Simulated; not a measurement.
Crystal: Al2CdS4, coordinates from a relaxation with the program, DFT, LDA, plane waves, PAW.

```cif
data_structure
_symmetry_space_group_name_H-M 'P 1'
_symmetry_Int_Tables_number 1
_cell_length_a 5.4382
_cell_length_b 5.4382
_cell_length_c 10.0896
_cell_angle_alpha 90.000
_cell_angle_beta 90.000
_cell_angle_gamma 90.000
_cell_volume 298.39
loop_
_atom_site_label
_atom_site_type_symbol
_atom_site_fract_x
_atom_site_fract_y
_atom_site_fract_z
_atom_site_occupancy
Al1 Al 0.00000 0.50000 0.25000 1
Al2 Al 0.50000 0.50000 0.00000 1
Cd1 Cd 0.00000 0.00000 0.00000 1
S1 S 0.76826 0.22955 0.36293 1
S2 S 0.23174 0.77045 0.36293 1
S3 S 0.72955 0.73174 0.13707 1
S4 S 0.27045 0.26826 0.13707 1
Al3 Al 0.50000 0.00000 0.75000 1
Al4 Al 0.00000 0.00000 0.50000 1
Cd2 Cd 0.50000 0.50000 0.50000 1
S5 S 0.26826 0.72955 0.86293 1
S6 S 0.73174 0.27045 0.86293 1
S7 S 0.22955 0.23174 0.63707 1
S8 S 0.77045 0.76826 0.63707 1
```

**What does its first Brillouin zone look like, and which path through it is standard?**

It has a body-centred tetragonal lattice (tI; extended symbol tI2). The zone is a truncated octahedron in its combinatorial type: 14 faces (6 with 4 edges, 8 with 6 edges), 36 edges, 24 vertices. Path: Γ–X–P–N–Γ–M–S | S₀–Γ | X–R | G–M.

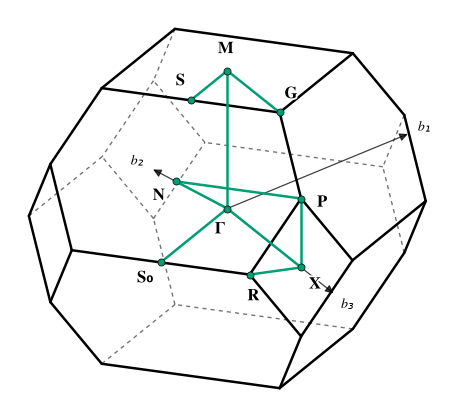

Labels and path follow the convention of Hinuma et al. (2017), as computed by seekpath; the arrows show the directions of the reciprocal primitive vectors b₁, b₂, b₃, in which coordinates are given; lengths include the factor 2π.

| point | k₁ | k₂ | k₃ | length of k (1/Å) |
| --- | --- | --- | --- | --- |
| Γ | 0 | 0 | 0 | 0.000 |
| M | 1/2 | 1/2 | −1/2 | 0.623 |
| X | 0 | 0 | 1/2 | 0.817 |
| P | 1/4 | 1/4 | 1/4 | 0.874 |
| N | 0 | 1/2 | 0 | 0.656 |
| S₀ | −0.323 | 0.323 | 0.323 | 0.746 |
| S | 0.323 | 0.677 | −0.323 | 0.746 |
| R | −0.145 | 0.145 | 1/2 | 0.851 |
| G | 1/2 | 1/2 | −0.145 | 0.851 |

Time and hardware: the LDA relaxation behind this (7 atoms in its input) took 35 s on 2 threads of AMD EPYC 7R13 (Zen 3), with a peak memory of 0.5 GiB. Command: `dft run input.yaml --threads 2 --pin off --max-ram 29491MiB --backend cpu --events-out ev --progress --plain --runs-dir out`. The host was shared with other jobs. The program was a development build.
